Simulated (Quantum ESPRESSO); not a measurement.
Run report: NiSe, band-structure run (part 3 of 3)

Continued. System: NiSe (P6₃/mmc, 4 atoms in the cell). Method: Kohn-Sham DFT of a periodic cell, rev-vdW-DF2, PseudoDojo 0.4.1 SR PBE standard, spin-polarised (Quantum ESPRESSO 7.5); cutoff 1333.36 eV, 8×8×5 k-mesh, fermi-dirac of 0.05 eV, collinear spins. The structure derives from an entry of the Crystallography Open Database.

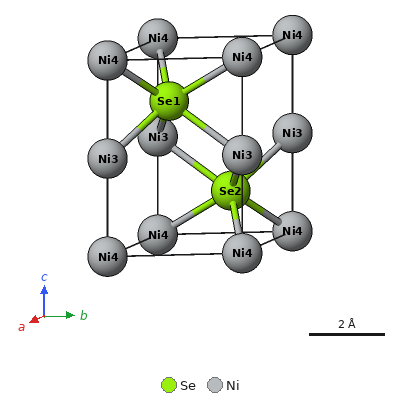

*The input geometry (ball-and-stick view of the cell of the calculation, seen slightly off an axis; atoms are numbered from 1 in the order of the input).*

## What the program printed, continued
```
   -88.4810 -88.4769 -48.9754 -48.9657 -48.9648 -48.9608 -48.9600 -48.9221
   -33.7516 -33.7510 -33.7505 -33.7503 -33.7453 -33.7451 -33.7434 -33.7427
   -33.7398 -33.7397   0.0536   1.0697   7.8797   9.0515   9.5490  10.1722
    10.7808  10.9297  11.6049  12.7390  12.7872  12.9011  13.0055  13.1647
    13.5324  13.6541  15.1327  16.0850  18.7041  19.3843  19.4225  20.7775
    24.0668  24.4014  25.0321  25.7334  28.2446  28.4676  29.0326  30.8397

          k = 0.0000 0.4330 0.1367 (  6886 PWs)   bands (ev):

   -88.4806 -88.4773 -48.9703 -48.9653 -48.9644 -48.9612 -48.9605 -48.9272
   -33.7516 -33.7511 -33.7505 -33.7504 -33.7451 -33.7450 -33.7436 -33.7429
   -33.7397 -33.7396   0.1448   0.9686   7.7439   8.6760  10.0349  10.2333
    10.8403  10.8962  11.7902  12.7083  12.7516  12.9337  13.0043  13.3605
    13.3828  13.7826  15.2700  15.6197  17.8645  18.8793  21.1245  21.5154
    22.8440  24.1847  25.7018  25.7794  26.9218  27.8776  29.8439  30.4742

          k = 0.0000 0.4330 0.2734 (  6889 PWs)   bands (ev):

   -88.4796 -88.4783 -48.9640 -48.9632 -48.9625 -48.9617 -48.9570 -48.9405
   -33.7514 -33.7512 -33.7505 -33.7504 -33.7447 -33.7444 -33.7442 -33.7436
   -33.7396 -33.7395   0.3902   0.7059   7.7413   8.1002  10.4012  10.6298
    10.6983  10.9998  12.1942  12.5858  12.7587  12.8619  13.0435  13.1927
    13.9294  14.1212  14.7374  14.9108  17.8210  18.6612  21.4816  22.0323
    23.1396  24.8506  25.1540  25.7078  26.1600  27.7816  27.8194  29.0633

          k = 0.0000-0.5774 0.0000 (  6864 PWs)   bands (ev):

   -88.4810 -88.4769 -48.9753 -48.9659 -48.9649 -48.9609 -48.9601 -48.9221
   -33.7517 -33.7510 -33.7504 -33.7502 -33.7453 -33.7452 -33.7434 -33.7427
   -33.7397 -33.7396   0.4857   0.8958   7.3429   9.4434   9.9925  10.0720
    10.2182  10.7751  11.5438  12.7476  12.7793  12.7932  12.9444  13.1768
    13.2309  13.5234  15.0501  16.1623  18.7860  18.8833  19.3367  20.4518
    25.0337  25.0982  25.5336  27.5520  28.7420  29.5617  29.7836  30.4613

          k = 0.0000-0.5774 0.1367 (  6880 PWs)   bands (ev):

   -88.4806 -88.4773 -48.9703 -48.9655 -48.9644 -48.9614 -48.9605 -48.9272
   -33.7516 -33.7510 -33.7504 -33.7502 -33.7451 -33.7451 -33.7437 -33.7429
   -33.7396 -33.7395   0.5345   0.8698   7.2876   8.6332  10.2135  10.2618
    10.6867  10.7058  11.7535  12.7895  12.8015  12.8891  12.9020  13.1800
    13.2677  13.7235  15.2144  15.6092  17.5872  18.8371  20.8865  21.3190
    22.9353  24.5726  26.9684  27.2787  27.8131  28.9572  30.4196  30.4504

          k = 0.0000-0.5774 0.2734 (  6890 PWs)   bands (ev):

   -88.4796 -88.4783 -48.9642 -48.9632 -48.9627 -48.9617 -48.9570 -48.9405
   -33.7514 -33.7512 -33.7503 -33.7503 -33.7448 -33.7444 -33.7442 -33.7436
   -33.7395 -33.7394   0.6554   0.7857   7.3523   7.7976  10.3822  10.5483
    10.6411  10.9168  12.2203  12.6643  12.8580  12.9012  12.9162  13.0471
    13.7644  14.3381  14.6200  15.1440  17.4203  18.5493  21.3027  21.4013
    23.2231  25.1480  25.4761  27.3381  27.7009  27.9175  29.0683  29.9382

          k = 0.1250 0.2165 0.0000 (  6879 PWs)   bands (ev):

   -88.4811 -88.4769 -48.9755 -48.9651 -48.9647 -48.9602 -48.9599 -48.9221
   -33.7513 -33.7513 -33.7510 -33.7508 -33.7454 -33.7450 -33.7432 -33.7426
   -33.7401 -33.7399  -0.7010   1.1140   7.9274   9.6437   9.9699  10.1040
    11.2158  11.5799  11.8469  12.5702  12.8188  13.0802  13.1466  13.2686
    14.0562  14.9046  15.0703  15.2599  19.7747  19.8786  20.4222  20.7862
    22.0709  22.1678  23.3251  25.9623  26.3516  26.5271  27.0756  30.2390

          k = 0.1250 0.2165 0.1367 (  6865 PWs)   bands (ev):

   -88.4807 -88.4773 -48.9704 -48.9646 -48.9642 -48.9606 -48.9603 -48.9272
   -33.7513 -33.7513 -33.7510 -33.7509 -33.7451 -33.7449 -33.7434 -33.7429
   -33.7401 -33.7399  -0.5670   0.8810   8.1603   9.8708   9.9499  10.1002
    11.1121  11.3845  12.1356  12.4325  12.8379  12.9384  13.1722  13.6403
    13.9502  14.3784  14.7241  15.5180  19.6132  19.9217  20.1951  20.9755
    22.6973  22.9915  23.1110  24.5250  26.1861  26.8580  29.0597  29.1315

          k = 0.1250 0.2165 0.2734 (  6873 PWs)   bands (ev):

   -88.4796 -88.4783 -48.9634 -48.9630 -48.9619 -48.9615 -48.9571 -48.9406
   -33.7513 -33.7513 -33.7510 -33.7509 -33.7444 -33.7444 -33.7439 -33.7436
   -33.7400 -33.7399  -0.1883   0.3534   8.6934   9.3258  10.3897  10.6920
    10.7931  11.2431  12.4123  12.4420  12.6461  12.7302  13.4698  13.5997
    13.6587  14.1300  14.5583  15.1427  19.5370  19.7479  20.7140  21.4765
    22.4708  22.7650  24.0910  24.7730  25.4172  27.1515  28.1617  28.8412

          k = 0.1250 0.3608 0.0000 (  6864 PWs)   bands (ev):

   -88.4811 -88.4769 -48.9754 -48.9655 -48.9649 -48.9606 -48.9600 -48.9221
   -33.7514 -33.7511 -33.7507 -33.7505 -33.7455 -33.7448 -33.7435 -33.7426
   -33.7399 -33.7397  -0.1677   1.1222   8.5211   8.6996   9.4621   9.9401
    10.7532  11.0156  11.8895  12.7308  12.8069  13.0407  13.0700  13.1463
    13.7928  14.1623  15.0955  15.2328  18.8872  19.6379  20.6373  21.7732
    22.0099  22.9089  25.4651  25.5399  27.2018  28.3546  28.4456  30.5928

          k = 0.1250 0.3608 0.1367 (  6878 PWs)   bands (ev):

   -88.4807 -88.4773 -48.9703 -48.9650 -48.9644 -48.9610 -48.9605 -48.9272
   -33.7514 -33.7511 -33.7507 -33.7505 -33.7452 -33.7447 -33.7437 -33.7429
   -33.7398 -33.7397  -0.0607   0.9800   8.2224   8.7130   9.8734  10.0921
    10.6659  11.0229  12.0513  12.6021  12.8050  12.9370  13.0238  13.4027
    13.6541  14.0850  14.6779  15.5691  18.8535  19.6936  20.4994  21.7407
    22.2823  23.7438  24.4633  25.3881  26.7875  28.0090  29.3697  29.7005

          k = 0.1250 0.3608 0.2734 (  6885 PWs)   bands (ev):

   -88.4796 -88.4783 -48.9638 -48.9632 -48.9623 -48.9617 -48.9570 -48.9405
   -33.7513 -33.7512 -33.7507 -33.7506 -33.7446 -33.7444 -33.7441 -33.7436
   -33.7397 -33.7396   0.2336   0.6293   8.1673   8.4235  10.1267  10.4303
    10.8104  11.0460  12.3297  12.5194  12.7130  12.8084  13.1388  13.3752
    13.5582  13.9400  14.5771  15.3477  18.8627  19.4547  21.3188  22.1602
    22.7497  22.8332  24.1151  25.4426  26.5330  27.1533  28.6727  29.8657

          k = 0.1250 0.5052 0.0000 (  6873 PWs)   bands (ev):

   -88.4810 -88.4769 -48.9753 -48.9658 -48.9650 -48.9608 -48.9602 -48.9221
   -33.7515 -33.7509 -33.7505 -33.7502 -33.7457 -33.7448 -33.7436 -33.7426
   -33.7397 -33.7396   0.4048   0.9869   7.5357   9.3428   9.6450   9.9435
    10.4262  10.4469  11.9425  12.7667  12.8381  12.8741  12.9963  13.1634
    13.3207  13.7477  14.8827  15.3168  18.2566  19.4234  20.2197  21.7916
    24.0721  24.6244  25.0826  27.2128  28.6014  29.1776  29.1813  30.1384

          k = 0.1250 0.5052 0.1367 (  6874 PWs)   bands (ev):

   -88.4806 -88.4773 -48.9703 -48.9654 -48.9645 -48.9613 -48.9606 -48.9272
   -33.7515 -33.7510 -33.7505 -33.7503 -33.7454 -33.7447 -33.7438 -33.7429
   -33.7396 -33.7395   0.4660   0.9401   7.5105   8.6732   9.7615  10.2564
    10.3953  10.7562  12.0497  12.7207  12.7958  12.9404  12.9713  13.2209
    13.2402  14.0338  14.6131  15.4111  18.3854  19.4812  20.2034  22.0738
    23.1190  24.4571  25.3771  26.6738  27.7338  28.6172  29.3423  30.4851

          k = 0.1250 0.5052 0.2734 (  6879 PWs)   bands (ev):

   -88.4796 -88.4783 -48.9641 -48.9633 -48.9626 -48.9618 -48.9570 -48.9405
   -33.7513 -33.7511 -33.7504 -33.7504 -33.7447 -33.7444 -33.7442 -33.7436
   -33.7395 -33.7394   0.6229   0.8059   7.5903   7.9811   9.8948  10.1343
    10.7932  10.8996  12.3359  12.6340  12.8564  12.8909  12.9257  13.0487
    13.4854  13.9490  14.8250  15.6408  18.1692  19.1521  21.3830  21.8444
    22.0979  24.1405  25.5465  26.0907  26.7938  28.3985  29.8674  30.2307

          k = 0.2500 0.4330 0.0000 (  6857 PWs)   bands (ev):

   -88.4810 -88.4769 -48.9753 -48.9657 -48.9652 -48.9607 -48.9603 -48.9221
   -33.7513 -33.7509 -33.7506 -33.7503 -33.7458 -33.7445 -33.7438 -33.7425
   -33.7397 -33.7396   0.3440   1.0578   7.8320   9.0804   9.4960   9.5024
    10.5757  10.6183  12.0782  12.7655  12.9037  12.9207  13.0399  13.1507
    13.5614  14.3172  14.3504  14.5993  17.6912  20.7394  21.9213  22.3742
    22.6467  23.1055  25.2778  27.1231  27.8488  28.7375  28.9571  30.6477

          k = 0.2500 0.4330 0.1367 (  6882 PWs)   bands (ev):

   -88.4806 -88.4773 -48.9703 -48.9652 -48.9647 -48.9612 -48.9607 -48.9272
   -33.7512 -33.7509 -33.7506 -33.7504 -33.7455 -33.7445 -33.7439 -33.7428
   -33.7396 -33.7395   0.4139   0.9938   7.9098   8.5118   9.3573  10.0917
    10.4763  10.7301  12.1978  12.6893  12.7933  12.9698  13.0072  13.2267
    13.3889  13.9137  14.4290  15.3427  18.4262  20.5913  21.0246  21.9410
    22.4511  23.9166  24.7144  26.2738  27.7810  28.2760  29.1321  30.2654

          k = 0.2500 0.4330 0.2734 (  6887 PWs)   bands (ev):

   -88.4796 -88.4783 -48.9640 -48.9635 -48.9624 -48.9620 -48.9570 -48.9405
   -33.7511 -33.7510 -33.7506 -33.7505 -33.7447 -33.7445 -33.7442 -33.7436
   -33.7395 -33.7394   0.5968   0.8197   8.0177   8.1270   9.3549   9.7835
    10.8195  10.8772  12.4494  12.5758  12.8642  12.8890  12.9415  13.0735
    13.3645  13.5933  15.0929  15.8180  19.6001  19.6264  21.0784  21.4996
    22.7232  23.2138  23.7948  24.7189  27.7991  28.8477  29.9566  30.4066

          k = 0.2500 0.5774 0.0000 (  6891 PWs)   bands (ev):

   -88.4810 -88.4768 -48.9753 -48.9657 -48.9653 -48.9607 -48.9604 -48.9220
   -33.7512 -33.7508 -33.7507 -33.7503 -33.7460 -33.7444 -33.7439 -33.7424
   -33.7396 -33.7396   0.6984   0.9122   7.4653   9.1480   9.1672  10.1192
    10.2730  10.5617  12.1650  12.7465  12.7736  13.0204  13.0876  13.1653
    13.3649  14.0131  14.2156  14.3964  17.3257  20.9387  22.2678  23.3580
    23.3602  23.9624  24.7381  26.7805  27.0072  28.9160  28.9893  29.9021

          k = 0.2500 0.5774 0.1367 (  6879 PWs)   bands (ev):

   -88.4806 -88.4772 -48.9703 -48.9652 -48.9649 -48.9612 -48.9609 -48.9271
   -33.7512 -33.7508 -33.7506 -33.7503 -33.7456 -33.7444 -33.7441 -33.7428
   -33.7395 -33.7395   0.7284   0.9027   7.6029   8.7840   8.9084  10.1160
    10.4538  10.6013  12.2599  12.7465  12.7594  12.9940  13.0724  13.1038
    13.2771  13.7942  14.4985  15.0599  18.0831  20.9780  21.2503  22.5518
    23.0649  24.0322  24.5846  26.6047  27.5129  28.0127  28.0568  29.6083

          k = 0.2500 0.5774 0.2734 (  6878 PWs)   bands (ev):

   -88.4796 -88.4783 -48.9640 -48.9636 -48.9625 -48.9621 -48.9569 -48.9405
   -33.7510 -33.7508 -33.7506 -33.7505 -33.7448 -33.7444 -33.7443 -33.7436
   -33.7394 -33.7394   0.7985   0.8659   7.9113   8.2697   8.8633   9.4033
    10.7887  10.8145  12.4981  12.6904  12.7333  12.8899  12.9974  13.0660
    13.2906  13.4855  15.4817  15.8644  19.2880  20.2509  20.5977  21.4033
    22.7514  23.5509  24.7504  24.9202  26.8311  27.3647  29.6751  30.6594

     the Fermi energy is    14.4313 ev

!    total energy              =   -1155.39436467 Ry
     estimated scf accuracy    <          4.5E-11 Ry
     smearing contrib. (-TS)   =      -0.00142269 Ry
     internal energy E=F+TS    =   -1155.39294198 Ry

     The total energy is F=E-TS. E is the sum of the following terms:
     one-electron contribution =    -628.35053201 Ry
     hartree contribution      =     344.87029780 Ry
     xc contribution           =    -181.75374886 Ry
     ewald contribution        =    -690.15895890 Ry

     total magnetization       =     0.00 Bohr mag/cell
     absolute magnetization    =     0.00 Bohr mag/cell

     convergence has been achieved in  15 iterations

     Forces acting on atoms (cartesian axes, Ry/au):

     atom    1 type  1   force =     0.00000000    0.00000000   -0.00000000
     atom    2 type  1   force =     0.00000000    0.00000000    0.00000000
     atom    3 type  2   force =    -0.00000000   -0.00000000    0.00000000
     atom    4 type  2   force =     0.00000000    0.00000000   -0.00000000

     Total force =     0.000000     Total SCF correction =     0.000000

     Computing stress (Cartesian axis) and pressure

          total   stress  (Ry/bohr**3)                   (kbar)     P=      -30.75
  -0.00015307   0.00000000   0.00000000          -22.52        0.00        0.00
   0.00000000  -0.00015307   0.00000000            0.00      -22.52        0.00
   0.00000000   0.00000000  -0.00032089            0.00        0.00      -47.20

=------------------------------------------------------------------------------=
   JOB DONE.
=------------------------------------------------------------------------------=
```

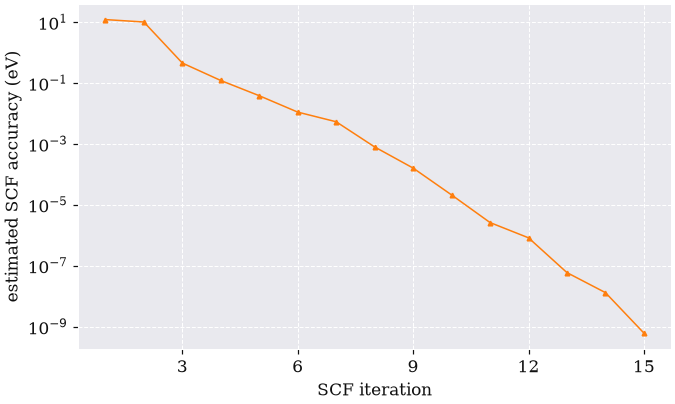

*Convergence of the self-consistent field: estimated SCF accuracy against the iteration.*

The field takes 15 iterations in all.

The run was set up as follows.

## Input file
```
&CONTROL
  calculation = 'scf'
  prefix = 'pwscf'
  outdir = './tmp'
  pseudo_dir = './pseudo'
  tprnfor = .true.
  tstress = .true.
  disk_io = 'low'
/
&SYSTEM
  ibrav = 0
  A = 3.6613
  nat = 4
  ntyp = 2
  ecutwfc = 98
  nbnd = 48
  input_dft = 'vdw-df2-b86r'
  occupations = 'smearing'
  smearing = 'fd'
  degauss = 0.00367493
  nspin = 2
  starting_magnetization(1) = 0
  starting_magnetization(2) = 0.0556
/
&ELECTRONS
  conv_thr = 8d-10
  electron_maxstep = 120
  mixing_beta = 0.3
/
ATOMIC_SPECIES
Se    78.9710 Se.upf
Ni    58.6934 Ni.upf
CELL_PARAMETERS alat
   1.0000000000    0.0000000000    0.0000000000
  -0.5000000000    0.8660254038    0.0000000000
   0.0000000000    0.0000000000    1.4629230055
ATOMIC_POSITIONS alat
Se     0.5000000000    0.2886751346    1.0971922541
Se    -0.0000000001    0.5773502692    0.3657307514
Ni     0.0000000000    0.0000000000    0.7314615027
Ni     0.0000000000    0.0000000000    0.0000000000
K_POINTS automatic
8 8 5 0 0 0
```

## File bands.in
```
&CONTROL
  calculation = 'bands'
  prefix = 'pwscf'
  outdir = './tmp'
  pseudo_dir = './pseudo'
  disk_io = 'low'
  verbosity = 'high'
/
&SYSTEM
  ibrav = 0
  A = 3.6613
  nat = 4
  ntyp = 2
  ecutwfc = 98
  nbnd = 48
  input_dft = 'vdw-df2-b86r'
  occupations = 'smearing'
  smearing = 'fd'
  degauss = 0.00367493
  nspin = 2
  starting_magnetization(1) = 0
  starting_magnetization(2) = 0.0556
/
&ELECTRONS
  conv_thr = 1d-08
  electron_maxstep = 120
  mixing_beta = 0.3
  diago_full_acc = .true.
/
ATOMIC_SPECIES
Se    78.9710 Se.upf
Ni    58.6934 Ni.upf
CELL_PARAMETERS alat
   1.0000000000    0.0000000000    0.0000000000
  -0.5000000000    0.8660254038    0.0000000000
   0.0000000000    0.0000000000    1.4629230055
ATOMIC_POSITIONS alat
Se     0.5000000000    0.2886751346    1.0971922541
Se    -0.0000000001    0.5773502692    0.3657307514
Ni     0.0000000000    0.0000000000    0.7314615027
Ni     0.0000000000    0.0000000000    0.0000000000
K_POINTS crystal
60
 0.0000000000  0.0000000000  0.0000000000 1
 0.0714285714  0.0000000000  0.0000000000 1
 0.1428571429  0.0000000000  0.0000000000 1
 0.2142857143  0.0000000000  0.0000000000 1
 0.2857142857  0.0000000000  0.0000000000 1
 0.3571428571  0.0000000000  0.0000000000 1
 0.4285714286  0.0000000000  0.0000000000 1
 0.5000000000  0.0000000000  0.0000000000 1
 0.4583333333  0.0833333333  0.0000000000 1
 0.4166666667  0.1666666667  0.0000000000 1
 0.3750000000  0.2500000000  0.0000000000 1
 0.3333333333  0.3333333333  0.0000000000 1
 0.2962962963  0.2962962963  0.0000000000 1
 0.2592592593  0.2592592593  0.0000000000 1
 0.2222222222  0.2222222222  0.0000000000 1
 0.1851851852  0.1851851852  0.0000000000 1
 0.1481481481  0.1481481481  0.0000000000 1
 0.1111111111  0.1111111111  0.0000000000 1
 0.0740740741  0.0740740741  0.0000000000 1
 0.0370370370  0.0370370370  0.0000000000 1
 0.0000000000  0.0000000000  0.0000000000 1
 0.0000000000  0.0000000000  0.1250000000 1
 0.0000000000  0.0000000000  0.2500000000 1
 0.0000000000  0.0000000000  0.3750000000 1
 0.0000000000  0.0000000000  0.5000000000 1
 0.0625000000  0.0000000000  0.5000000000 1
 0.1250000000  0.0000000000  0.5000000000 1
 0.1875000000  0.0000000000  0.5000000000 1
 0.2500000000  0.0000000000  0.5000000000 1
 0.3125000000  0.0000000000  0.5000000000 1
 0.3750000000  0.0000000000  0.5000000000 1
 0.4375000000  0.0000000000  0.5000000000 1
 0.5000000000  0.0000000000  0.5000000000 1
 0.4666666667  0.0666666667  0.5000000000 1
 0.4333333333  0.1333333333  0.5000000000 1
 0.4000000000  0.2000000000  0.5000000000 1
 0.3666666667  0.2666666667  0.5000000000 1
 0.3333333333  0.3333333333  0.5000000000 1
 0.3000000000  0.3000000000  0.5000000000 1
 0.2666666667  0.2666666667  0.5000000000 1
 0.2333333333  0.2333333333  0.5000000000 1
 0.2000000000  0.2000000000  0.5000000000 1
 0.1666666667  0.1666666667  0.5000000000 1
 0.1333333333  0.1333333333  0.5000000000 1
 0.1000000000  0.1000000000  0.5000000000 1
 0.0666666667  0.0666666667  0.5000000000 1
 0.0333333333  0.0333333333  0.5000000000 1
 0.0000000000  0.0000000000  0.5000000000 1
 0.5000000000  0.0000000000  0.5000000000 1
 0.5000000000  0.0000000000  0.4000000000 1
 0.5000000000  0.0000000000  0.3000000000 1
 0.5000000000  0.0000000000  0.2000000000 1
 0.5000000000  0.0000000000  0.1000000000 1
 0.5000000000  0.0000000000  0.0000000000 1
 0.3333333333  0.3333333333  0.0000000000 1
 0.3333333333  0.3333333333  0.1000000000 1
 0.3333333333  0.3333333333  0.2000000000 1
 0.3333333333  0.3333333333  0.3000000000 1
 0.3333333333  0.3333333333  0.4000000000 1
 0.3333333333  0.3333333333  0.5000000000 1
```

Launch command:
```bash
OMP_NUM_THREADS=1 pw.x -in pw.in > pw.out
OMP_NUM_THREADS=1 pw.x -in bands.in > bands.out
```

## Results in brief

- outcome: converged
- space group (tolerance 0.01 Å): P6₃/mmc (194)
- electrons treated: 68
- free energy: −15719.9412 eV
- Fermi energy of the self-consistent step: 14.431 eV
- gap on the k-point mesh: none (metallic)
- net moment of the cell: 0.00 μB
- integrated absolute moment: 0.00 μB
- pressure: −3.07 GPa
- largest force (length of the vector): under 0.001 eV/Å
- hardware: 1 thread of Intel Xeon @ 2.60GHz (Ice Lake), 24 GiB of memory available, shared host
- wall time: 12 min
- peak memory: 0.67 GiB

## Notes

Further notes kept with the run: potentials made for another functional; eigenvalues not converged. Points of doubt noted for this run: potentials made for another functional.
